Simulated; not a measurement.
**Run report: B$_{16}$N$_{15}$ (charge +2), geometry relaxation (part 2 of 2)**

Continued. System: B$_{16}$N$_{15}$ (defect cell, 31 atoms in the cell, total charge +2). Method: DFT PBE+D3(BJ), scalar-relativistic, plane waves, PAW, spin-polarised; cutoff 420 eV, 2×2×2 k-mesh, Gaussian smearing of 0.01 eV, collinear spins. The structure derives from a Materials Project entry. It belongs to a series of runs on one base structure; here: N vacancy (site a), charge +2, atoms relaxed at the host's cell, started again with a moment of 3 μB.

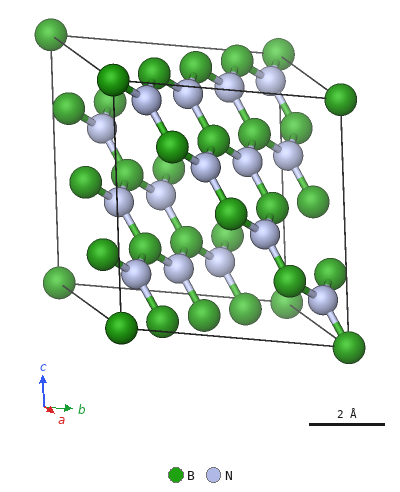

The geometry at step 1 of the log (ball-and-stick view of the cell of the calculation, seen slightly off an axis).

Output, continued
```
relax step   2: F+E_penalty+E_count = -8303.15310675 eV  Δ(F+E_penalty+E_count) = -1.104e-8 eV  max|allowed force component| = 4.925e-3 eV/Å  Δτ_max = 0.0000 Å  (5 SCF iters, accepted)
SCF converged after 5 iterations
Magnetization: 1.0000 μB (61.0000 up, 60.0000 down)
Absolute magnetization: 1.1505 μB (∫|ρ↑−ρ↓|, with the PAW one-centre terms)
Spin contamination: 0.0020 ħ² per cell (⟨S²⟩ above its minimum at these occupations)
Per-site moments (μB) at R_I (Å): [(-0.00178980650128934, 0.5986128432507032), (-0.002247769285756433, 0.5941790722056182), (-0.0014634888100113353, 0.5938210072625979), (-0.002243588821370361, 0.5941819170947742), (-0.0022447743232407186, 0.5941786998260881), (-0.0022420075894960543, 0.5941771733267553), (-0.0018244123045963248, 0.5883445614320615), (-0.0014640317642455446, 0.5938326832916296), (-0.0018184471681675371, 0.5883517436078965), (-0.0031772827553078944, 0.5970906283239826), (-0.0014652789465302476, 0.5938576103427833), (-0.0022460849347518412, 0.5941720891641261), (-0.0018260865012597952, 0.5883133650027585), (-0.003179380588468634, 0.597094623116171), (-0.003177900384454731, 0.5971006963613837), (-0.0022418101234890544, 0.5941789428078545), (0.03441632382540865, 0.5883627491261489), (0.053093301974661083, 0.5976873239865415), (0.03437628537737104, 0.5883133650027585), (0.034391241595966286, 0.5883478782213496), (0.034399312501891946, 0.5883286943632641), (0.033212483505632544, 0.5938326832916296), (0.053117119955805495, 0.5976977610369673), (0.033295706420269106, 0.5938576103427833), (0.02972909734264002, 0.5941720891641261), (0.05323750589205872, 0.5977182805623354), (0.03441853797624457, 0.5883517436078965), (0.03319295752314835, 0.5938210072625979), (0.02976261407872177, 0.5941786998260881), (0.029753828464853457, 0.5941771733267553), (0.03441046228473882, 0.5883445614320615)]
Free energy (F): -8303.153107 eV
Harris-Foulkes:  -8303.153107 eV  (|F-HF|=4.37e-11)
Internal energy: -8303.151178 eV  (E = F + TS)
E sigma→0 (E₀):  -8303.152143 eV
Entropy (-TS):   -0.001928 eV (-0.062 meV/atom)
Fermi energy:    4.209338 eV
--- Per-component energies (eV) ---
  E_band       = -322.143739
  E_kinetic    = 2742.390609
  E_local      = -5312.430829  (includes V_loc(G=0)·N_el)
  E_nonlocal   = 874.840532
  E_hartree    = 1716.007236
  E_xc         = -1387.272204
  E_vxc        = -1717.501015  (∫ρ·V_xc dr)
  E_paw        = -3177.227634  (= ΣΔE_a)
  E_vpaw       = -341.459006  (= ΣTr[D̂ρ^β])
  E_aug_tail   = 0.001484  (compensation charges beyond the density's cutoff)
  E_ewald      = -3754.992609
  E_disp       = -4.467764  (pairwise vdW)
  E_smearing   = -0.001928  (= −TS)
  E_closure    = 0.000000  (closes the sum)
  E_deformation_potential = 26.626876  (in the stress; not in F)
  Σ components = -8303.153107   (vs F -8303.153107, Δ=0.00e0)
--- Forces (eV/Å), atoms counted from 1 ---
  atom   1  B      0.00037991     0.00113170    -0.00078416
  atom   2  B      0.00063446     0.00071398    -0.00007713
  atom   3  B      0.00339585     0.00237571     0.00012480
  atom   4  B      0.00137375    -0.00142959    -0.00118145
  atom   5  B      0.00180154    -0.00040747    -0.00104803
  atom   6  B     -0.00067973     0.00124828    -0.00001414
  atom   7  B     -0.00028871     0.00156424    -0.00028446
  atom   8  B      0.00000429    -0.00348500     0.00025241
  atom   9  B      0.00133434    -0.00003735    -0.00016643
  atom  10  B      0.00088781     0.00261912     0.00045943
  atom  11  B      0.00011864     0.00025225    -0.00057568
  atom  12  B     -0.00083402     0.00046620     0.00029490
  atom  13  B     -0.00375450    -0.00118630     0.00028076
  atom  14  B     -0.00009095     0.00000139     0.00008464
  atom  15  B     -0.00112511    -0.00192935     0.00045972
  atom  16  B     -0.00151669    -0.00033591     0.00059387
  atom  17  N     -0.00351133     0.00253938     0.00106448
  atom  18  N     -0.00112515    -0.00156980     0.00029071
  atom  19  N      0.00492518     0.00135054    -0.00011687
  atom  20  N      0.00088418    -0.00330302     0.00015533
  atom  21  N      0.00274133     0.00333419    -0.00081112
  atom  22  N      0.00066708    -0.00048603    -0.00025735
  atom  23  N      0.00057565     0.00071965    -0.00023095
  atom  24  N     -0.00003742     0.00064630     0.00022408
  atom  25  N      0.00091166     0.00021904    -0.00074798
  atom  26  N     -0.00010808    -0.00118993     0.00001451
  atom  27  N     -0.00414413     0.00160604     0.00066892
  atom  28  N     -0.00088430    -0.00041674    -0.00007450
  atom  29  N     -0.00095213     0.00087618     0.00145312
  atom  30  N      0.00005586    -0.00193589     0.00010083
  atom  31  N     -0.00163906    -0.00395192    -0.00015278
  max |Σ_I F_I| component: 5.00e-7 eV/Å
--- Charged-cell corrections in eV (Makov–Payne, q = +2.000 e, ε = [6.600, 6.600, 3.090]) ---
  F (periodic)     = -8303.153107  (uncorrected; the corrections below are reported, never added to it)
  E_corr1          = +2.422675  (monopole, q²α_M/2ε̄L, of the cell on which ε is isotropic)
  F Makov-Payne    = -8300.730432  (F + E_corr1; no measured alignment; for a localised charge, not one spread in a band: unchecked)
  no potential alignment in this run, which stands beside a crystal: run the host's input off dft write-host-input, and read the two finished runs by dft place-levels (neither reads a slab, a wire or a sheet, whose cell leaves a vacuum)
--- Band table (eV; the first three rows and the last of 8) ---
  k-point 0 ↑: bands = ["-13.0730", "-12.1837", "-12.1836", "-11.9516", "-11.9206", "-11.9206", "-11.5487", "-10.3242", "-10.3240", "-10.3141", "-10.2514", "-10.2512", "-10.1064", "-10.1064", "-10.0838", "-4.4101", "-4.1738", "-4.1738", "-3.7835", "-3.1587", "-3.1435", "-3.1433", "-2.6351", "-2.6351", "-1.6013", "-1.5068", "-1.5067", "-1.3553", "-1.2784", "-1.0351", "-1.0350", "-0.6656", "-0.6539", "-0.6538", "-0.6374", "-0.1121", "-0.1121", "0.0523", "0.0524", "0.2449", "0.3822", "0.8778", "0.8780", "1.3929", "1.4603", "1.4604", "1.6252", "1.6565", "1.6566", "1.9568", "2.7777", "2.7777", "2.9805", "3.2090", "3.2090", "3.2789", "3.2980", "3.2981", "3.4732", "3.4733", "3.5203", "7.7023", "9.0005", "9.0012", "9.5833", "9.5834", "9.7185", "10.1008", "10.2693", "10.2695", "10.3565", "10.3565", "11.2827", "12.1205", "12.1206", "12.3673", "12.6480", "12.9948", "12.9949", "13.9568", "14.2078", "14.2080", "14.3527", "14.3529", "14.7041", "15.1868", "15.1869", "15.5621", "16.0168", "16.0169", "16.1101", "16.2383", "16.2384"]
  k-point 1 ↑: bands = ["-12.9156", "-12.6581", "-12.3328", "-12.1327", "-11.3797", "-11.3473", "-11.1991", "-10.9834", "-10.8342", "-10.6910", "-10.2774", "-10.1679", "-10.1101", "-9.8227", "-9.7032", "-4.0945", "-3.8956", "-3.8780", "-3.7094", "-3.4512", "-3.4477", "-3.3910", "-2.8631", "-2.6021", "-2.0461", "-2.0249", "-1.9172", "-1.6602", "-1.4770", "-1.0481", "-0.5634", "-0.4536", "-0.2659", "-0.1222", "-0.0182", "0.1967", "0.2225", "0.2830", "0.4214", "0.5275", "0.6209", "0.7287", "0.7355", "0.8984", "1.1709", "1.3659", "1.4573", "1.5924", "1.7806", "1.9656", "2.4004", "2.5030", "2.5609", "2.5788", "2.7658", "2.9478", "3.3727", "3.4240", "3.8277", "4.0046", "4.1171", "7.8686", "8.7669", "8.9667", "9.4125", "9.4865", "9.5874", "9.8506", "10.1618", "10.2615", "10.6730", "11.1561", "11.3840", "11.9068", "11.9809", "12.0355", "12.6914", "12.9721", "13.5962", "13.7581", "13.9789", "14.4860", "14.7653", "15.1729", "15.2921", "15.4616", "15.6782", "15.7293", "15.7743", "15.9634", "16.1441", "16.1821", "16.3254"]
  k-point 2 ↑: bands = ["-12.9156", "-12.6582", "-12.3329", "-12.1326", "-11.3797", "-11.3473", "-11.1991", "-10.9834", "-10.8342", "-10.6911", "-10.2774", "-10.1679", "-10.1099", "-9.8227", "-9.7032", "-4.0945", "-3.8956", "-3.8779", "-3.7095", "-3.4512", "-3.4478", "-3.3909", "-2.8632", "-2.6021", "-2.0460", "-2.0248", "-1.9171", "-1.6602", "-1.4771", "-1.0481", "-0.5634", "-0.4536", "-0.2660", "-0.1224", "-0.0182", "0.1967", "0.2227", "0.2829", "0.4214", "0.5275", "0.6210", "0.7287", "0.7355", "0.8987", "1.1709", "1.3659", "1.4572", "1.5925", "1.7806", "1.9656", "2.4004", "2.5029", "2.5609", "2.5789", "2.7657", "2.9478", "3.3727", "3.4242", "3.8277", "4.0045", "4.1171", "7.8686", "8.7675", "8.9661", "9.4125", "9.4865", "9.5875", "9.8504", "10.1619", "10.2616", "10.6728", "11.1562", "11.3841", "11.9068", "11.9811", "12.0355", "12.6910", "12.9721", "13.5962", "13.7581", "13.9792", "14.4860", "14.7653", "15.1729", "15.2919", "15.4614", "15.6782", "15.7294", "15.7745", "15.9633", "16.1443", "16.1821", "16.3253"]
  k-point 3 ↓: bands = ["-12.8507", "-12.5932", "-12.2652", "-12.0700", "-11.3044", "-11.2810", "-11.1222", "-10.9033", "-10.7590", "-10.6178", "-10.2044", "-10.0950", "-10.0170", "-9.7346", "-9.6123", "-4.0761", "-3.8758", "-3.8566", "-3.6888", "-3.4296", "-3.4269", "-3.3686", "-2.8381", "-2.5760", "-2.0214", "-1.9951", "-1.8923", "-1.6324", "-1.4486", "-0.9467", "-0.5310", "-0.4280", "-0.2415", "-0.0896", "0.0154", "0.2244", "0.2683", "0.3255", "0.4637", "0.6072", "0.7300", "0.7607", "0.8488", "0.9301", "1.3017", "1.4852", "1.4896", "1.6264", "1.8158", "1.9973", "2.5462", "2.6139", "2.6409", "2.7193", "2.9264", "3.0870", "3.3923", "3.5957", "3.9929", "4.2063", "4.3201", "7.8853", "8.7683", "8.9658", "9.4203", "9.4972", "9.6149", "9.8868", "10.1733", "10.2931", "10.7261", "11.1916", "11.4562", "11.9694", "12.0723", "12.0946", "12.7713", "13.0704", "13.6221", "13.7976", "14.0744", "14.5073", "14.7832", "15.1879", "15.3206", "15.4999", "15.6959", "15.7488", "15.8075", "15.9868", "16.1861", "16.2004", "16.3546"]
--- Relaxed structure (2 steps of the walk, 2 accepted, 0 SCFs on fresh bases) ---
  F+E_penalty+E_count = -8303.15310675 eV   max|allowed force component| = 4.925e-3 eV/Å
  atoms:
    - { symbol: B, position: [0.0004688346000000232, 0.251732795, 0.7497568652999999] }
    - { symbol: B, position: [0.2501730826999999, 0.00140340879999995, 0.7478999698999997] }
    - { symbol: B, position: [0.4987070577, 0.7499712813999999, 0.7489913462] }
    - { symbol: B, position: [-0.0013522177999999996, 0.5014560310999999, 0.49945464539999995] }
    - { symbol: B, position: [0.7501568693999998, 0.5014441503999998, 0.7479206829999998] }
    - { symbol: B, position: [0.25018384799999993, 0.24989608009999992, 0.49944337389999993] }
    - { symbol: B, position: [0.5004900593999999, -0.0017600595000000774, 0.4962652513999999] }
    - { symbol: B, position: [-0.00028980669999995046, 0.7499760652999999, 0.2479979928999999] }
    - { symbol: B, position: [0.7469991923999999, 0.7517740131999999, 0.49629006619999994] }
    - { symbol: B, position: [0.2498413425999999, 0.5011083923999999, 0.24906208889999995] }
    - { symbol: B, position: [0.49870917659999986, 0.2509529919999999, 0.24799966959999992] }
    - { symbol: B, position: [-0.0013880245999999998, 0.0013990113, -0.0005571440999999999] }
    - { symbol: B, position: [0.7469908304999999, -0.0017463614000000627, 0.2497496465] }
    - { symbol: B, position: [0.2498317583999999, 0.7510100525999999, -0.0008860172000000333] }
    - { symbol: B, position: [0.49976764269999985, 0.5010988499999999, -0.000878186000000003] }
    - { symbol: B, position: [0.7501479045999999, 0.24988635079999993, -0.0005450808999999945] }
    - { symbol: N, position: [0.9121753938999997, 0.6708938848999999, 0.41464242319999983] }
    - { symbol: N, position: [0.1667242486, 0.41798284359999993, 0.4162914872999999] }
    - { symbol: N, position: [0.6653235600999998, 0.16340294259999996, 0.1688765762] }
    - { symbol: N, position: [0.41959826039999987, 0.16340421459999996, 0.41461766479999995] }
    - { symbol: N, position: [0.9121300484999999, 0.9165717391999999, 0.16885787589999995] }
    - { symbol: N, position: [0.1669265012, 0.6684646315999999, 0.16649147099999995] }
    - { symbol: N, position: [0.6669895183999998, 0.4179640913999998, 0.9159900617999998] }
    - { symbol: N, position: [0.4172137024999999, 0.41819241539999996, 0.1665030750999999] }
    - { symbol: N, position: [0.9163883860999997, 0.16764932399999988, 0.9164124545999998] }
    - { symbol: N, position: [0.1667015665, 0.9182405016999999, 0.9159776421] }
    - { symbol: N, position: [0.6653415439999998, 0.6708766476999998, 0.6614482096999997] }
    - { symbol: N, position: [0.41720644589999994, 0.6684644548999998, 0.9162079624999998] }
    - { symbol: N, position: [0.9164344485999997, 0.4184391288, 0.6657209073999999] }
    - { symbol: N, position: [0.1671500441, 0.16766801439999995, 0.6656918917999999] }
    - { symbol: N, position: [0.4195904511, 0.9165804856999997, 0.6614183937999999] }
--- Löwdin populations: 31 sites ---
  site symbol       q [e]    m [muB]
     0      B      2.5550    -0.0069
     1      B      2.5487    -0.0086
     2      B      2.5470    -0.0056
     3      B      2.5487    -0.0086
     4      B      2.5487    -0.0086
     5      B      2.5487    -0.0086
     6      B      2.6071    -0.0080
     7      B      2.5470    -0.0056
     8      B      2.6071    -0.0080
     9      B      2.5611    -0.0125
    10      B      2.5470    -0.0056
    11      B      2.5487    -0.0086
    12      B      2.6070    -0.0080
    13      B      2.5611    -0.0125
    14      B      2.5611    -0.0125
    15      B      2.5487    -0.0086
    16      N      5.2701     0.0709
    17      N      5.2694     0.1073
    18      N      5.2702     0.0708
    19      N      5.2702     0.0708
    20      N      5.2702     0.0708
    21      N      5.2827     0.0683
    22      N      5.2694     0.1074
    23      N      5.2826     0.0684
    24      N      5.2802     0.0610
    25      N      5.2693     0.1076
    26      N      5.2701     0.0709
    27      N      5.2827     0.0682
    28      N      5.2802     0.0611
    29      N      5.2802     0.0611
    30      N      5.2701     0.0709
  spilling = 0.007355 (of n_electrons = 121.000000)
```

Trajectory as extended XYZ (Å, eV, eV/Å), 2 frames, from step=1 to step=2
```
31
Lattice="0.0000 5.7876 -3.2949 5.0122 -2.8938 -3.2949 -5.0122 -2.8938 -3.2949" Properties=species:S:1:pos:R:3:forces:R:3 step=1 energy=-8303.15311
B    -2.4962   -2.8954   -3.3013    0.0004   0.0012  -0.0008
B    -3.7416   -0.7204   -3.2932    0.0007   0.0007  -0.0001
B     0.0049   -1.4514   -6.5821    0.0034   0.0024   0.0001
B     0.0100   -2.9043   -3.2934    0.0014  -0.0014  -0.0012
B    -1.2354    0.7262   -6.5882    0.0018  -0.0005  -0.0010
B    -1.2508   -0.7205   -3.2933   -0.0007   0.0013   0.0000
B    -2.4962    1.4656   -3.2784   -0.0003   0.0015  -0.0003
B     2.5160   -2.8896   -3.2873    0.0000  -0.0035   0.0003
B     1.2805    0.7117   -6.5735    0.0013   0.0000  -0.0002
B     1.2633   -0.7249   -3.2949    0.0010   0.0026   0.0005
B     0.0148    1.4425   -3.2872    0.0001   0.0002  -0.0006
B     0.0098   -0.0105    0.0018   -0.0009   0.0005   0.0003
B    -1.2606    3.6056   -3.2784   -0.0038  -0.0012   0.0003
B     3.7687   -0.7248   -3.2947   -0.0002   0.0000   0.0001
B     2.5160    1.4449   -3.2948   -0.0011  -0.0019   0.0005
B     1.2552    3.6200   -3.2932   -0.0015  -0.0004   0.0006
N     1.2844    2.1380   -6.5822   -0.0035   0.0025   0.0011
N     0.0085   -1.4493   -3.2982   -0.0011  -0.0016   0.0003
N    -0.0274    2.8891   -3.2870    0.0049   0.0013  -0.0001
N    -1.2591    0.7558   -3.2870    0.0009  -0.0033   0.0002
N     3.7477    2.1380   -6.5817    0.0027   0.0033  -0.0008
N     2.5160   -1.4501   -3.3011    0.0007  -0.0005  -0.0003
N    -2.4962    0.0001   -6.5929    0.0006   0.0007  -0.0002
N     1.2615    0.7227   -3.3012   -0.0001   0.0007   0.0002
N    -3.7530    2.1666   -6.5913    0.0009   0.0002  -0.0007
N     0.0113   -4.3431   -6.5928   -0.0001  -0.0012   0.0000
N     0.0473   -0.0048   -6.5821   -0.0042   0.0016   0.0007
N    -1.2417   -2.1711   -6.5960   -0.0009  -0.0004  -0.0001
N    -1.2394    2.1666   -6.5917   -0.0009   0.0009   0.0015
N    -2.4962   -1.4442   -3.2966    0.0001  -0.0019   0.0001
N     1.2789   -2.1380   -6.5818   -0.0016  -0.0039  -0.0002
31
Lattice="0.0000 5.7876 -3.2949 5.0122 -2.8938 -3.2949 -5.0122 -2.8938 -3.2949" Properties=species:S:1:pos:R:3:forces:R:3 step=2 energy=-8303.15311
B    -2.4962   -2.8954   -3.3013    0.0004   0.0011  -0.0008
B    -3.7416   -0.7204   -3.2932    0.0006   0.0007  -0.0001
B     0.0049   -1.4514   -6.5821    0.0034   0.0024   0.0001
B     0.0100   -2.9043   -3.2934    0.0014  -0.0014  -0.0012
B    -1.2354    0.7262   -6.5882    0.0018  -0.0004  -0.0010
B    -1.2508   -0.7205   -3.2933   -0.0007   0.0012   0.0000
B    -2.4962    1.4656   -3.2784   -0.0003   0.0016  -0.0003
B     2.5160   -2.8896   -3.2873    0.0000  -0.0035   0.0003
B     1.2805    0.7117   -6.5735    0.0013   0.0000  -0.0002
B     1.2633   -0.7249   -3.2949    0.0009   0.0026   0.0005
B     0.0148    1.4425   -3.2872    0.0001   0.0003  -0.0006
B     0.0098   -0.0105    0.0018   -0.0008   0.0005   0.0003
B    -1.2606    3.6056   -3.2784   -0.0038  -0.0012   0.0003
B     3.7687   -0.7248   -3.2947   -0.0001   0.0000   0.0001
B     2.5160    1.4449   -3.2948   -0.0011  -0.0019   0.0005
B     1.2552    3.6200   -3.2932   -0.0015  -0.0003   0.0006
N     1.2844    2.1380   -6.5822   -0.0035   0.0025   0.0011
N     0.0085   -1.4493   -3.2982   -0.0011  -0.0016   0.0003
N    -0.0274    2.8891   -3.2870    0.0049   0.0014  -0.0001
N    -1.2591    0.7558   -3.2870    0.0009  -0.0033   0.0002
N     3.7477    2.1380   -6.5817    0.0027   0.0033  -0.0008
N     2.5160   -1.4501   -3.3011    0.0007  -0.0005  -0.0003
N    -2.4962    0.0001   -6.5929    0.0006   0.0007  -0.0002
N     1.2615    0.7227   -3.3012    0.0000   0.0006   0.0002
N    -3.7530    2.1666   -6.5913    0.0009   0.0002  -0.0007
N     0.0113   -4.3431   -6.5928   -0.0001  -0.0012   0.0000
N     0.0473   -0.0048   -6.5821   -0.0041   0.0016   0.0007
N    -1.2417   -2.1711   -6.5960   -0.0009  -0.0004  -0.0001
N    -1.2394    2.1666   -6.5917   -0.0010   0.0009   0.0015
N    -2.4962   -1.4442   -3.2966    0.0001  -0.0019   0.0001
N     1.2789   -2.1380   -6.5818   -0.0016  -0.0040  -0.0002
```

Results in brief

| quantity | value |
| --- | --- |
| outcome | converged |
| electrons treated | 121 |
| free energy | −8303.1531 eV |
| Fermi energy | 4.209 eV |
| gap on the k-point mesh | none (metallic) |
| net moment of the cell | 1.00 μB |
| integrated absolute moment | 1.15 μB |
| final volume | 286.74 Å³ |
| largest force (length of the vector) at the end | 0.005 eV/Å |
| hardware | 4 threads of AMD EPYC (Zen 3), 32 GiB of memory available, shared host |
| wall time | 32 s (CPU time 2.1 min) |
| peak memory | 0.89 GiB |

Remarks

The cell is charged and computed with a neutralising background, so its energy and pressure depend on the cell and aren't those of a real crystal.
